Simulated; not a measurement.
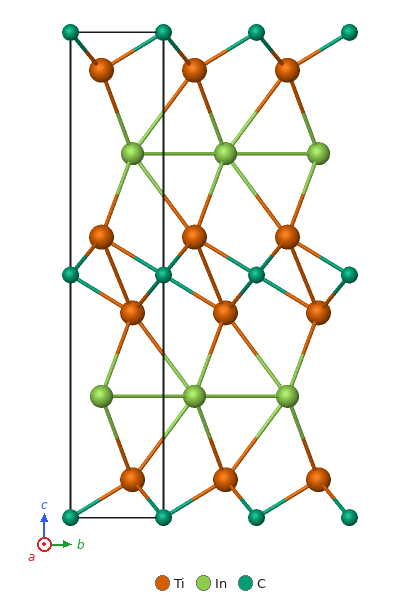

The picture looks along a close-packed row of the hexagonal mesh; c points upwards. Every atom sits on one of the three columns of the mesh; call them A, B, C in the order in which they first turn up. The sequence starts with the first layer at or above the cell's origin.

System Ti₂InC; source of the atomic positions: coordinates from a relaxation with DFT PBE, scalar-relativistic, plane waves, PAW.

Q: List the layers of one repeat.

A: C(A) – Ti(B) – In(C) – Ti(B) – C(A) – Ti(C) – In(B) – Ti(C) (eight layers in 14.21 Å).

Heights of the layers:

```tsv
layer	atoms (column)	height (Å)	to next (Å)
1	C(A)	0.00	1.11
2	Ti(B)	1.11	2.44
3	In(C)	3.55	2.44
4	Ti(B)	6.00	1.11
5	C(A)	7.10	1.11
6	Ti(C)	8.21	2.44
7	In(B)	10.66	2.44
8	Ti(C)	13.10	1.11
```

Timing: the PBE cell relaxation behind this (8 atoms in its input) took 99 s of wall time on one thread of Intel Xeon Platinum 8559C (Emerald Rapids). The host was shared, so the time is rough. The program was a development build.
